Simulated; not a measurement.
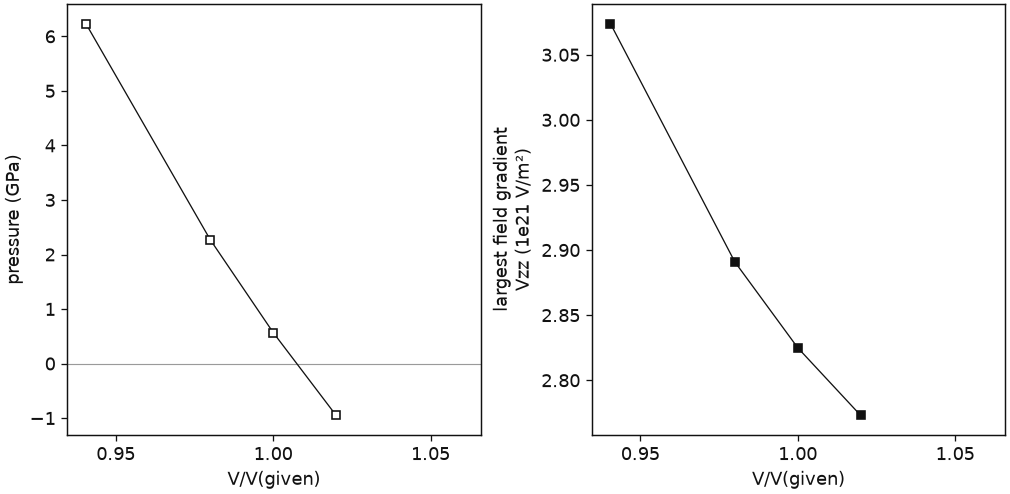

Plotted: pressure and largest field gradient Vzz against V/V(given) for Ge, space group I4_1/amd (No. 141).

Starting cell:
```xyz
2
Lattice="-2.5745 2.5745 1.3974 2.5745 -2.5745 1.3974 2.5745 2.5745 -1.3974" Properties=species:S:1:pos:R:3 pbc="T T T"
Ge    2.5745    0.0000    0.6987
Ge    0.0000    0.0000    1.3974
```

Computed with an electronic-structure code: periodic Kohn-Sham DFT of a crystal at fixed atoms, scaled to the stated factor times the given cell; pressure positive in compression. Level: r2SCAN.

- method: frozen-core PAW
- relativity: scalar
- k mesh: 16×16×16
- occupations: Fermi–Dirac
- smearing width: 0.05 eV
- wave cutoff: 500 eV
- PAW set: soft_2

V(given) is 18.52 Å³/atom.

The point at V/V(given) 1.060 is left out of the plot. What does the calculation give there?

```csv
V/V(given),pressure (GPa),largest field gradient Vzz (1e21 V/m²)
1.060,-3.520,2.715
```

Keep in mind: PAW files made with PBE; no gap: field gradients move with the k mesh; the atomic fractions, and in a volume scan the shape, are frozen while scaling, which makes layered, chain and framework solids too stiff.

Timing: 5 timed runs behind this (inputs of 2 atoms) needed 24 to 45 s of wall time each (median 29 s), on one thread (processor not recorded). Launch command: `dft run input.yaml --threads 1 --pin off --max-ram 2048MiB --backend cpu --events-out ev --progress --plain --runs-dir out`. The program was a development build.
